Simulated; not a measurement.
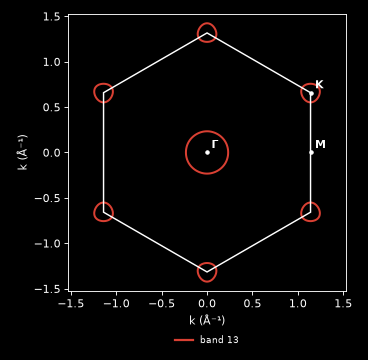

Constant-energy contours of a WS₂ monolayer (space group of the slab cell P-6m2), 0.10 eV below the valence-band maximum (one colour a band).

The calculation used DFT PBE, scalar-relativistic, plane waves, PAW; levels and slopes on a dense k mesh at the converged density. No spin polarisation. Mesh 72×72×1, interpolated with the band slopes. The geometry was not relaxed. The cell comes from a database of computed structures, not from a measurement.

Masses come from a second pass at points close to the extrema; at the energies drawn a band may no longer be parabolic.

Describe the band extrema that these surfaces surround.

Band 13 forms the valence edge. Within this energy: one maximum at Γ, mass 2.61 mₑ in all directions; two equivalent maxima at K, 0.01 eV below the edge, mass 0.40 mₑ in all directions.

And the gap?

The gap is indirect, 1.78 eV at this level of theory, which underestimates gaps and can reorder valleys that lie close. It is nearly direct: the smallest vertical gap, at K, is only 1.79 eV, so the kind of gap isn't settled at this level. Another valley lies within 0.05 eV of an edge.

Spin-orbit coupling, left out here, can change the gap, its kind, the place of the band edges and the masses, since the compound holds W.

Cost: the run behind this (3 atoms in its input) took 2.1 min of wall time on one thread of Arm Neoverse V1, with a peak memory of 0.85 GiB. The command was `dft run input.yaml --threads 1 --pin off --max-ram 3072MiB --backend cpu --events-out ev --progress --plain --runs-dir out`. The host was shared, and the program was a development build.
